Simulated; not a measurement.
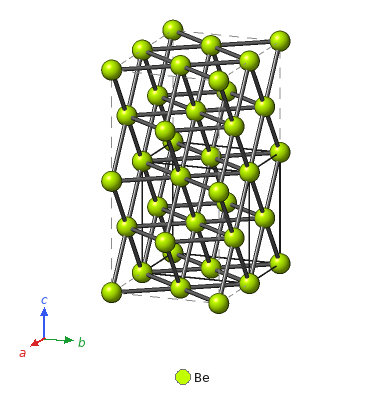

View slightly off an axis, drawn as a ball-and-stick model. A block of 2×1×2 cells is shown, with one unit cell in solid outline. Cell: a = 2.482 Å, b = 3.439 Å, c = 3.439 Å, α = 90.00°, β = 90.00°, γ = 90.00°.

Summary of the structure:

The element is beryllium. Strictly the space group is I4/mmm (No. 139, within 0.01 Å). It is a distorted form of a body-centred cubic structure, space group Im-3m (No. 229) within 0.25 Å: body-centred cubic (W type). The cell holds four atoms. Each Be atom has eight Be in a cubic arrangement at about 2.1 Å around it. The bonds build a three-dimensional framework.

It goes back to a structure as deposited in the Crystallography Open Database. Earlier steps of the study may have refined or changed the cell and positions. The program was used for an electronic-structure calculation on it.

The PBE+D3(BJ) single point behind this (4 atoms in its input) took 2.3 min of wall time on one thread of Intel Xeon 6975P-C (Granite Rapids). The host was shared, and the program was a development build.
